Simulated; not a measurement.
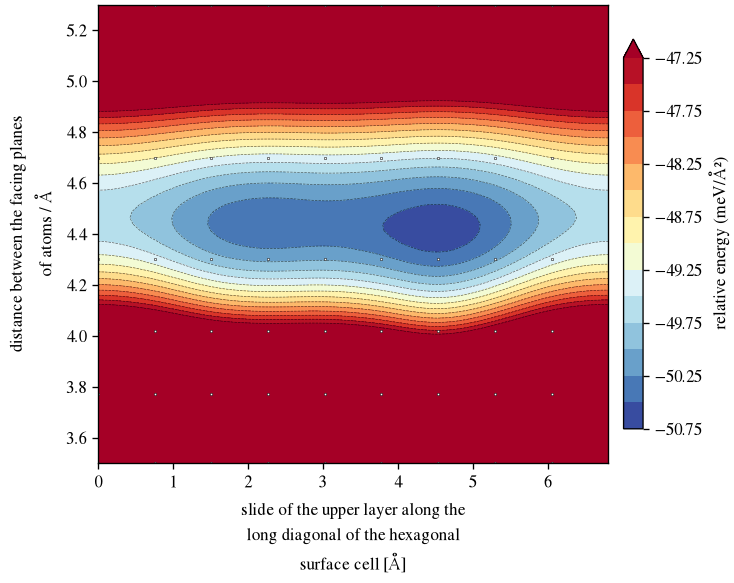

A bilayer of two Ba₂N sheets (1T type) (6 atoms in the cell). The upper layer of a bilayer is slid along a line and lifted, both layers rigid. First axis: slide of the upper layer along the long diagonal of the hexagonal surface cell, from Ba4 above Ba3. Second axis: distance between the facing planes of atoms. The scan uses a 9 × 6 grid. Points are written as (first, second). Energies are in meV/Å², from the two layers apart. The runs have no spin polarisation; a magnetic state may lie lower. Level of theory: DFT PBE+D3(BJ), scalar-relativistic, plane waves, PAW. Settings: cutoff 420 eV, k-mesh 9×9×1, gaussian smearing 0.1 eV, no spin polarisation.

Drawn: filled contours, dots at the grid points, one colour for all values above the top of the scale. Between grid points the surface is interpolated.

### Estimate the position of the minimum and the force constants in these coordinates.

The interpolated minimum is at the first coordinate ≈ 4.54 Å, the second coordinate ≈ 4.42 Å. The curvatures there are about 0.013 eV/Å² and 0.45 eV/Å², with a cross term of about 0 eV/Å² (per cell of 13.38 Å²). Round the minimum the two coordinates are nearly uncoupled.

Time and hardware: a run of the calculation behind this (6 atoms in its input) needed 15 min of wall time on one thread of Arm Neoverse V2. Command: `dft run input.yaml --threads 1 --pin off --max-ram 3072MiB --backend cpu --events-out ev --progress --plain --runs-dir out`. The host was shared, and the program was a development build.
